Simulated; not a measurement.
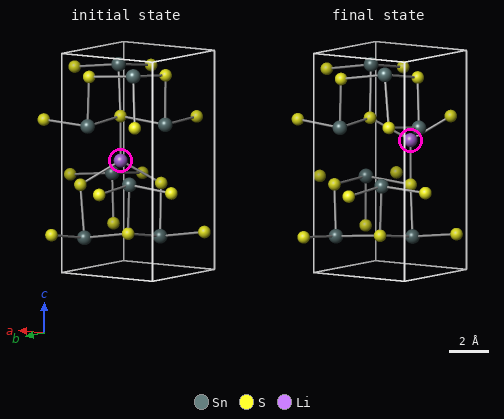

The two relaxed end points of a path for a defect cell of composition LiSn₈S₈ (17 atoms in the cell). A ball-and-stick model of the simulation cell (origin moved), seen from a free direction. The moving atom is ringed, with any periodic copies. Bonds to atoms that aren't drawn are left out.

All numbers below come from DFT PBE, scalar-relativistic, plane waves, PAW.

Input
```yaml
crystal:
  lattice:
    - [0.0, -4.0222570959, -4.4565668466]
    - [0.0, -4.0222570959, 4.4565668466]
    - [-11.4474432809, 0.0, 0.0]
  atoms:
    - { symbol: Sn, position: [0.1829419725, 0.5671011497, 0.3806916472] }
    - { symbol: Sn, position: [0.6893360735, 0.0606587706, 0.3890903057] }
    - { symbol: Sn, position: [0.8110016756, 0.4343579625, 0.6121295272] }
    - { symbol: Sn, position: [0.3156160899, 0.9389365415, 0.6120666917] }
    - { symbol: Sn, position: [0.6741511574, 0.5834296924, 0.1342531094] }
    - { symbol: Sn, position: [0.1663319523, 0.07593145, 0.1342605536] }
    - { symbol: Sn, position: [0.3196061915, 0.4302589292, 0.8731002258] }
    - { symbol: Sn, position: [0.9088332057, 0.841192504, 0.8723511508] }
    - { symbol: S, position: [0.362194461, 0.3877078907, 0.6464479628] }
    - { symbol: S, position: [0.8668283767, 0.8831384569, 0.6463843689] }
    - { symbol: S, position: [0.6372210852, 0.6127737382, 0.3630181767] }
    - { symbol: S, position: [0.137309872, 0.1127840706, 0.3630204186] }
    - { symbol: S, position: [0.8789207631, 0.3992242846, 0.8498766533] }
    - { symbol: S, position: [0.3507639271, 0.8708795903, 0.8498287287] }
    - { symbol: S, position: [0.1322511653, 0.6177825267, 0.1490504421] }
    - { symbol: S, position: [0.6244834983, 0.1256174522, 0.1584342711] }
    - { symbol: Li, position: [0.6183875714, 0.1312790449, 0.9555380155] }
basis:
  ecutwfc: 420
  xc_grid: 2
kpoints:
  mp_grid: { grid: [3, 3, 2], shift: [0.0, 0.0, 0.5] }
hamiltonian:
  xc: pbe
scf:
  occupations: { method: gaussian, width: 0.02 }
output:
  forces: true
neb:
  images: 5
  f_tol: 0.05
  max_iterations: 70
  order_check: false
  final_atoms:
    - { symbol: Sn, position: [0.1889983244, 0.5656420375, 0.3878704728] }
    - { symbol: Sn, position: [0.6843839101, 0.0610634585, 0.3879333083] }
    - { symbol: Sn, position: [0.8170580275, 0.4328988503, 0.6193083528] }
    - { symbol: Sn, position: [0.3106639265, 0.9393412294, 0.6109096943] }
    - { symbol: Sn, position: [0.6803938085, 0.5697410708, 0.1268997742] }
    - { symbol: Sn, position: [0.0911667943, 0.158807496, 0.1276488492] }
    - { symbol: Sn, position: [0.3258488426, 0.4165703076, 0.8657468906] }
    - { symbol: Sn, position: [0.8336680477, 0.92406855, 0.8657394464] }
    - { symbol: S, position: [0.3627789148, 0.3872262618, 0.6369818233] }
    - { symbol: S, position: [0.862690128, 0.8872159294, 0.6369795814] }
    - { symbol: S, position: [0.637805539, 0.6122921093, 0.3535520372] }
    - { symbol: S, position: [0.1331716233, 0.1168615431, 0.3536156311] }
    - { symbol: S, position: [0.8677488347, 0.3822174733, 0.8509495579] }
    - { symbol: S, position: [0.3755165017, 0.8743825478, 0.8415657289] }
    - { symbol: S, position: [0.1210792369, 0.6007757154, 0.1501233467] }
    - { symbol: S, position: [0.6492360729, 0.1291204097, 0.1501712713] }
    - { symbol: Li, position: [0.3816124286, -0.1312790449, 1.0444619845] }
```

Run as
```bash
dft run input.yaml --threads 4 --pin off --max-ram 8192MiB --backend cpu --events-out ev --progress --plain --runs-dir out
```

> Predict the minimum-energy path and its barrier.

The barrier is about 0.126 eV in both directions, with image 3 at the top; the ends have the same energy. The Li atom travels furthest, 2.25 Å from end to end, along [−3 −3 1], on a path that bends up to 0.12 Å away from the straight line. At the highest image its nearest neighbour (S) is 2.27 Å away, against 2.32 Å at the start, and the surrounding atoms stand up to 0.25 Å off the mean of their end positions. The band converged in 11 iterations. The largest component of the band force went from 1.2 to 0.023 eV/Å. The climbing image converged on the top of the path. Its curvatures weren't checked.

Energies of the converged images:

```tsv
image	path (Å)	E (eV)
0	0.00	0.000
1	0.53	0.027
2	1.05	0.083
3	1.58	0.126
4	2.10	0.083
5	2.63	0.027
6	3.15	0.000
```

The geometry at the top of the path:

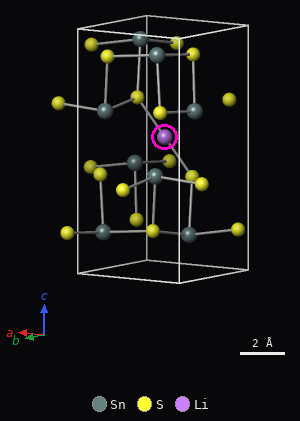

Limits of the set-up: the cell has an odd number of electrons but was run without spin polarisation; the periodic images lie only 6.0 Å apart, so the values are limited by the cell's size.

The run took 7.8 min on 4 threads of Intel(R) Xeon(R) Platinum 8488C (Sapphire Rapids) (shared host), peak memory 2.7 GiB.
